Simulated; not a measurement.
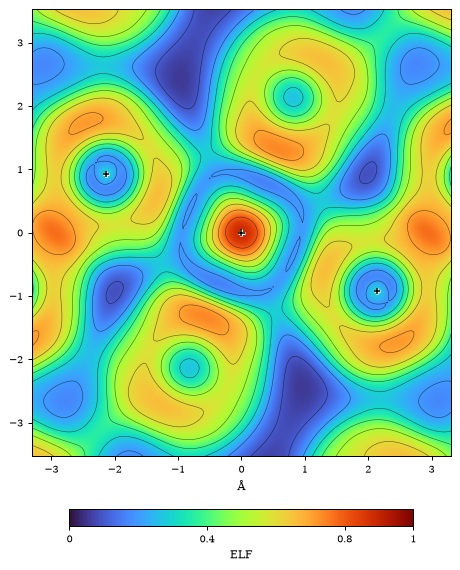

The ELF on a plane through atoms (crosses mark nuclei in the plane).

Theory: Kohn-Sham DFT of a periodic cell, LDA, built-in PAW.

Candidates:
A. SnO, a = 3.84 Å, b = 3.84 Å, c = 4.92 Å, α = 90.00°, β = 90.00°, γ = 90.00°. Space group P4/nmm; a structure from a database of computed crystals, not necessarily the ambient phase; not relaxed (largest force 0.5 eV/Å); computed pressure about −5 GPa in this cell.
B. FeAs2, a = 5.20 Å, b = 5.86 Å, c = 2.82 Å, α = 90.00°, β = 90.00°, γ = 90.00°. Space group Pnnm; the program warned that a starting moment wasn't kept; spin-polarised, but the moments vanished.

Q: Which system is this?

A: Candidate B: FeAs2 on the (111) plane of the conventional cell, which holds As and Fe. Fe–As (2.33 Å): the ELF is about 0.45 at the midpoint.

Wall-clock times: LDA single point (4 atoms), 2.7 s on 2 threads of Arm Neoverse V2; LDA cell relaxation (6 atoms), 50 s on 2 threads of Intel Xeon 6975P-C (Granite Rapids). Each time covers all that its run computed. The hosts were shared, and the program was a development build.
